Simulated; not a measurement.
**Run report: YNiGe3, band-structure calculation (part 1 of 2)**

System: YNiGe3 (Cmmm, 10 atoms in the cell).
Method: DFT LDA, scalar-relativistic, plane waves, PAW, no spin polarisation.

The structure derives from a Materials Project entry. Figures and captions count atoms from 1; the log counts them from 0 in places.

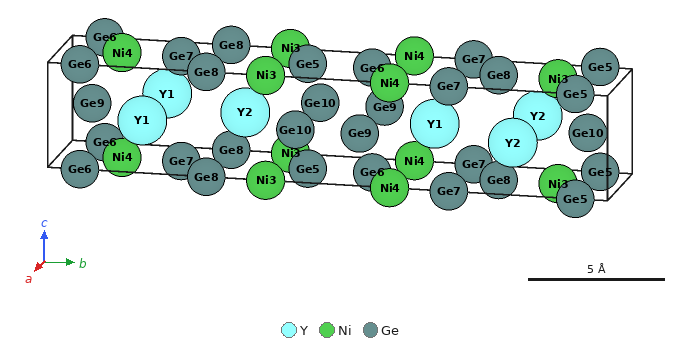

**Figure 1.** The input geometry (spheres-only view of the cell 2 times as large as that of the calculation, set on its symmetry axes, seen slightly off an axis; atoms are numbered from 1 in the order of the input).

### Summary

| quantity | value |
| --- | --- |
| outcome | converged |
| space group (tolerance 0.01 Å) | Cmmm (65) |
| electrons treated | 142 |
| free energy | −44339.0148 eV |
| Fermi energy | 13.313 eV |
| gap on the k-point mesh | none (metallic) |
| pressure | 0.00 GPa |
| largest force (length of the vector) | under 0.001 eV/Å |
| hardware | 4 threads of Arm Neoverse V2, 24 GiB of memory available, shared host |
| wall time | 4.3 min (CPU time 17 min) |
| peak memory | 4.4 GiB |

### Remarks

The run has no spin polarisation, so a magnetic state may lie lower.

### Input file
```yaml
crystal:
  lattice:
    - [2.0069451376, -10.6089810677, 0.0]
    - [2.0069451376, 10.6089810677, 0.0]
    - [0.0, 0.0, 4.0001510336]
  atoms:
    - { symbol: "Y", position: [0.8308777303, 0.1691222697, 0.5] }
    - { symbol: "Y", position: [0.1691222697, 0.8308777303, 0.5] }
    - { symbol: Ni, position: [0.610629482, 0.389370518, 0.0] }
    - { symbol: Ni, position: [0.389370518, 0.610629482, 0.0] }
    - { symbol: Ge, position: [0.0576099938, 0.9423900062, 0.0] }
    - { symbol: Ge, position: [0.9423900062, 0.0576099938, 0.0] }
    - { symbol: Ge, position: [0.2834088534, 0.7165911466, 0.0] }
    - { symbol: Ge, position: [0.7165911466, 0.2834088534, 0.0] }
    - { symbol: Ge, position: [0.4425448347, 0.5574551653, 0.5] }
    - { symbol: Ge, position: [0.5574551653, 0.4425448347, 0.5] }
basis:
  ecutwfc: 420
kpoints:
  mp_grid: { grid: [10, 10, 10] }
  band_path:
    path:
      - [[0.0, 0.0, 0.0], [-0.5, 0.5, 0.0], [-0.25894672, 0.74105328, 0.0]]
      - [[0.25894672, 0.25894672, 0.0], [0.0, 0.0, 0.0], [0.0, 0.0, 0.5], [0.25894672, 0.25894672, 0.5]]
      - [[-0.25894672, 0.74105328, 0.5], [-0.5, 0.5, 0.5], [-0.5, 0.5, 0.0]]
      - [[0.0, 0.0, 0.0], [0.0, 0.5, 0.0], [0.0, 0.5, 0.5], [0.0, 0.0, 0.5], [-0.5, 0.5, 0.5]]
    npoints: 14
hamiltonian:
  xc: lda
scf:
  occupations: { method: gaussian, width: 0.1 }
  n_extra_bands: 25
output:
  forces: true
  stress: true
  eigenvalues: true
  populations: true
  dos: { projected: true, de: 0.02, nscf_kmesh: { grid: [15, 15, 15] } }
  bader: true
  write_density: true
  write_potential: true
  elf: true
  volumetric_format: npy
```

Run as:
```bash
dft run input.yaml --threads 4 --pin off --max-ram 10240MiB --backend cpu --events-out ev --progress --plain --runs-dir out
```

### Log
```
basis.fft_grid_basis auto: the FFT boxes are laid along the combinations [[1, 1, 0], [0, 1, 0], [0, 0, 1]] of the cell's own vectors, 4.014, 10.797 and 4.000 Å long. The dense box has 27×75×27 points. Along the cell's own vectors, as sized, it would have 75×75×27, 2.78 times as many. Of the 8 symmetry operations that the crystal satisfies within crystal.symmetry.tolerance (time reversal apart; of a slab, those that keep its plane) the dense box along the cell's own vectors carries 8, and the one as laid loses 4 of those. basis.fft_grid_basis: typed keeps the cell's own vectors: state it where this run's energies or levels are differenced outside the engine with another run's, or held beside a run that keeps those vectors. Those combinations have planes normal to reciprocal vector 3, as the cell's own vectors have. Each planar average written beside output.write_density, output.write_potential has a row for each plane of the box: 27. The volumetric files lie along those combinations, not along the cell's own vectors: a cube or XSF file states them, and fields.json those of NumPy files.
scf.n_extra_bands = 25 over 71 filled bands (N_el = 142.0): the run solves 96 bands
Engine: dft, aarch64-unknown-linux-gnu
Pseudopotentials: kind: paw
Pseudopotential: Y, paw, valence charge 11, recommended cutoff 420 eV (normal), Y.paw
Pseudopotential: Ni, paw, valence charge 18, recommended cutoff 420 eV (normal), Ni.paw
Pseudopotential: Ge, paw, valence charge 14, recommended cutoff 420 eV (normal), Ge.paw
Functional definition: SPW92
  exchange = slater_x
  correlation = pw_c
Crystal: 10 atoms, lattice volume = 170.340 Å³
Basis set: ecut = 420 eV, 3333 PW (Γ), FFT grids on a1+a2, a2, a3
Bands: 96, of which v1, the nominal top of the filled ones, is band 71 counted from 1 (70 counted from 0)
Symmetry: 8 space group operations
Space group: Cmmm (ITA 65), of the structure as read, at distance tolerance 5.5e-5 Å
k-points: 186 of 1000
Non-local potential: Y, projectors of the file, l = 0: 3, l = 1: 2, l = 2: 2, l = 3: 1
Non-local potential: Ni, projectors of the file, l = 0: 3, l = 1: 2, l = 2: 3, l = 3: 1
Non-local potential: Ge, projectors of the file, l = 0: 2, l = 1: 2, l = 2: 3, l = 3: 1
PAW form: soft (Blöchl's): semilocal exchange-correlation on the pseudo side does not see the compensation charge
PAW frozen core: Y, regenerated for the run's functional, and the local potential with it (the file was generated under x = pbe(κ = 0.804, μ = 0.2195149727645171), c = pbe(β = 0.06672455060314922))
PAW frozen core: Ni, regenerated for the run's functional, and the local potential with it (the file was generated under x = pbe(κ = 0.804, μ = 0.2195149727645171), c = pbe(β = 0.06672455060314922))
PAW frozen core: Ge, regenerated for the run's functional, and the local potential with it (the file was generated under x = pbe(κ = 0.804, μ = 0.2195149727645171), c = pbe(β = 0.06672455060314922))
PAW one-centre angular grid: Y, 590 points (default); XC on 64 Gauss nodes
PAW one-centre angular grid: Ni, 590 points (default); XC on 64 Gauss nodes
PAW one-centre angular grid: Ge, 590 points (default); XC on 64 Gauss nodes
Initial density: superposition of atomic densities (neutral atoms: chi_scale 0, normalization atom), corrected by the library's trained network
Initial wavefunctions: pseudopotential atomic-orbital guess
Functional: x = slater, c = lda
SCF iter   1: F=—  HF=-44339.034075 eV  |F-HF|=—  |Δ(HF+E_count)|=         —  Δρ=6.32e-3  dr2=5.94e-2  ethr=1.77e-3  ⟨swp⟩=5.2  Hψ=61494  notcnv=0  defer=1163
preconditioner: auto → Kerker (q_TF=auto, 2.647 Å⁻¹)  [metal: Δε(μ)=0.004 eV  Ē_g=20.845 eV  σ=0.100 eV  W_gap=0.02  n_scr=54 (ndim 8)  ℏωp=31.4 eV  f_vac=0.000  D(μ)=2.23/eV (n_scr^D=4)]
SCF iter   2: F=—  HF=-44339.022012 eV  |F-HF|=—  |Δ(HF+E_count)|=   1.21e-2  Δρ=3.62e-3  dr2=3.30e-2  ethr=4.18e-5  ⟨swp⟩=2.8  Hψ=33576  notcnv=0  defer=1368
SCF iter   3: F=—  HF=-44339.016339 eV  |F-HF|=—  |Δ(HF+E_count)|=   5.67e-3  Δρ=1.18e-3  dr2=6.15e-3  ethr=2.32e-5  ⟨swp⟩=2.1  Hψ=18116  notcnv=0  defer=1368
SCF iter   4: F=—  HF=-44339.014918 eV  |F-HF|=—  |Δ(HF+E_count)|=   1.42e-3  Δρ=4.70e-4  dr2=8.57e-4  ethr=4.33e-6  ⟨swp⟩=2.0  Hψ=25774  notcnv=0  defer=1368
SCF iter   5: F=—  HF=-44339.014805 eV  |F-HF|=—  |Δ(HF+E_count)|=   1.13e-4  Δρ=2.39e-4  dr2=2.78e-4  ethr=6.03e-7  ⟨swp⟩=2.9  Hψ=27201  notcnv=0  defer=1368
SCF iter   6: F=—  HF=-44339.014765 eV  |F-HF|=—  |Δ(HF+E_count)|=   3.96e-5  Δρ=6.39e-5  dr2=3.96e-5  ethr=1.96e-7  ⟨swp⟩=2.0  Hψ=17855  notcnv=0  defer=1368
SCF iter   7: F=—  HF=-44339.014761 eV  |F-HF|=—  |Δ(HF+E_count)|=   4.39e-6  Δρ=3.66e-5  dr2=3.66e-6  ethr=2.79e-8  ⟨swp⟩=2.0  Hψ=18191  notcnv=0  defer=1371
SCF iter   8: F=—  HF=-44339.014761 eV  |F-HF|=—  |Δ(HF+E_count)|=   3.40e-7  Δρ=1.13e-5  dr2=7.38e-7  ethr=2.58e-9  ⟨swp⟩=2.0  Hψ=17438  notcnv=0  defer=1371
SCF iter   9: F=—  HF=-44339.014761 eV  |F-HF|=—  |Δ(HF+E_count)|=   4.77e-8  Δρ=5.84e-6  dr2=1.06e-7  ethr=5.20e-10  ⟨swp⟩=2.0  Hψ=23744  notcnv=0  defer=1371
SCF iter  10: F=-44339.014761 eV  HF=-44339.014761 eV  |F-HF|=3.59e-8  |Δ(HF+E_count)|=   3.33e-8  Δρ=2.27e-6  dr2=2.71e-8  ethr=7.04e-11  ⟨swp⟩=13.1  Hψ=127660  notcnv=0
SCF 1 converged in 10 iterations: F = -44339.014761 eV  dr2 = 2.71e-8
  greatest PAW one-centre occupation: 1.002 electrons in one spin orbital (limit 2), on the Ni atom at site 3 (counted from 0), in its partial waves of l = 1
```

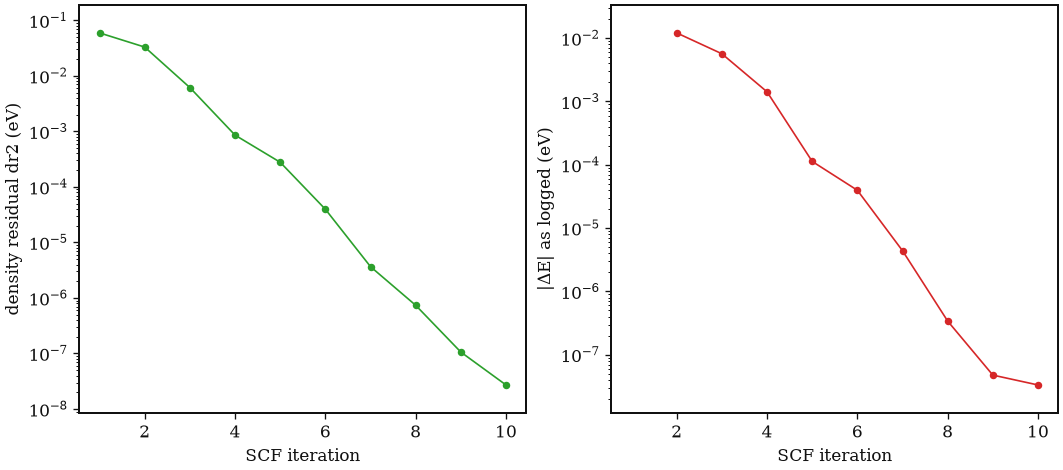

**Figure 2.** Convergence of the self-consistent field: density residual dr2 and size of the energy change against the SCF iteration. The residual falls at every step.

```
NSCF: frozen V_eff on 158 k-points
NSCF: frozen V_eff on 512 k-points
SCF converged after 10 iterations
Free energy (F): -44339.014761 eV
Harris-Foulkes:  -44339.014761 eV  (|F-HF|=3.59e-8)
Internal energy: -44339.003483 eV  (E = F + TS)
E sigma→0 (E₀):  -44339.009122 eV
Entropy (-TS):   -0.011278 eV (-1.128 meV/atom)
Fermi energy:    13.312552 eV
--- Per-component energies (eV) ---
  E_band       = -1414.959584
  E_kinetic    = 1870.583173
  E_local      = -24111.446228  (includes V_loc(G=0)·N_el)
  E_nonlocal   = 3916.434920
  E_hartree    = 10502.573932
  E_xc         = -976.237007
  E_vxc        = -1023.186976  (∫ρ·V_xc dr)
  E_paw        = -20226.398966  (= ΣΔE_a)
  E_vpaw       = -3072.497811  (= ΣTr[D̂ρ^β])
  E_aug_tail   = 0.002539  (compensation charges beyond the density's cutoff)
  E_ewald      = -15327.493216
  E_core_change = 12.977370  (= ΣΔE_core)
  E_smearing   = -0.011278  (= −TS)
  E_closure    = 0.000000  (closes the sum)
  Σ components = -44339.014761   (vs F -44339.014761, Δ=0.00e0)
--- Forces (eV/Å), atoms counted from 1 ---
  atom   1  Y      0.00000000     0.00028486     0.00000000
  atom   2  Y      0.00000000    -0.00028486     0.00000000
  atom   3  Ni     0.00000000    -0.00046348     0.00000000
  atom   4  Ni     0.00000000     0.00046348     0.00000000
  atom   5  Ge     0.00000000     0.00006681     0.00000000
  atom   6  Ge     0.00000000    -0.00006681     0.00000000
  atom   7  Ge     0.00000000     0.00011150     0.00000000
  atom   8  Ge     0.00000000    -0.00011150     0.00000000
  atom   9  Ge     0.00000000    -0.00008530     0.00000000
  atom  10  Ge     0.00000000     0.00008530     0.00000000
  max |Σ_I F_I| component: 0.00e0 eV/Å
--- Stress (GPa, compression-positive) ---
        0.002278       0.000000       0.000000
        0.000000       0.004665       0.000000
        0.000000       0.000000       0.002605
  P = ⅓ Tr σ = 0.0032 GPa (0.032 kbar)
--- Band table (eV; the first three rows and the last of 186) ---
  k-point 0: bands = ["-89.5011", "-89.5011", "-50.3779", "-50.3779", "-50.3601", "-50.3601", "-50.3041", "-50.3041", "-28.9766", "-28.9699", "-11.5173", "-11.5089", "-11.4927", "-11.4582", "-11.4497", "-11.4433", "-11.4379", "-11.4373", "-11.3738", "-11.3735", "-11.3691", "-11.3457", "-11.3446", "-11.3393", "-11.3388", "-11.2999", "-11.2871", "-11.2854", "-11.2832", "-11.2768", "-11.2733", "-11.2695", "-11.2609", "-11.1875", "-11.1746", "-11.1448", "-11.1404", "-11.1376", "-11.1057", "-11.0852", "-9.1744", "-9.0607", "-9.0546", "-9.0254", "-9.0163", "-8.9864", "0.4407", "1.8795", "2.4338", "5.9267", "6.4490", "7.7022", "7.7476", "9.0618", "9.0625", "9.6789", "9.8277", "9.9425", "10.2345", "10.4570", "10.7832", "10.8013", "10.8019", "11.3551", "11.6589", "11.9078", "12.2484", "12.2676", "12.3370", "12.7301", "13.1437", "13.2579", "14.8029", "15.4218", "15.8945", "15.9718", "16.0976", "16.1469", "16.1777", "16.5647", "16.6975", "16.7937", "16.8096", "17.3543", "17.4159", "17.9639", "18.0893", "18.6098", "18.8214", "18.8749", "19.5326", "20.0876", "21.2207", "22.0145", "22.0293", "22.3252"]
```
